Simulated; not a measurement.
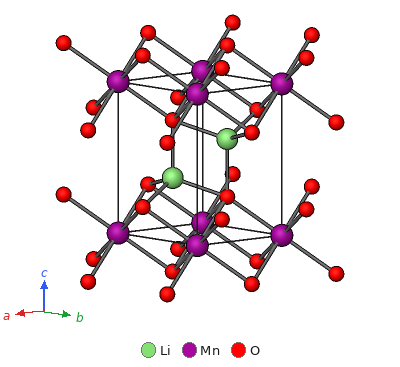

Li2MnO2, space group P-3m1 (No. 164), a = 3.141 Å, b = 3.141 Å, c = 5.181 Å, α = 90.00°, β = 90.00°, γ = 120.00°

```tsv
site	Wyckoff	x	y	z
Li	2d	0.6667	0.3333	0.3690
Mn	1a	0.0000	0.0000	0.0000
O	2d	0.3333	0.6667	0.2492
```

Origin: the end point of a relaxation at fixed volume with DFT PBE, scalar-relativistic, plane waves, PAW.

How is the cell volume shared among the sites in a plain Voronoi partition?

```tsv
site	faces above 1 % of the sphere	volume (Å³)	solid angle by neighbour (%)
Li	10	8.96	O 62 Li 27 Mn 11
Mn	12	10.14	O 77 Li 23 Mn 0
O	7	8.10	Li 62 Mn 38
```

Weighted by multiplicity the volumes add up to the cell volume, 44.3 Å³.

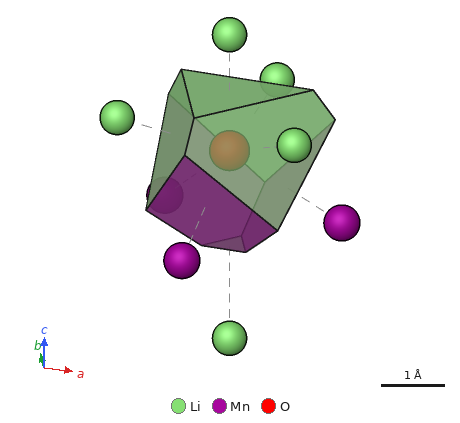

The computed Voronoi cell of O, with the neighbours that bound it.

Timing: the PBE fixed-volume relaxation behind this (5 atoms in its input) took 2.2 min (wall time) on one thread of Intel Xeon at 2.5 GHz (Skylake/Cascade Lake), with a peak memory of 0.5 GiB. The host was shared, so the time is rough. The program was a development build.
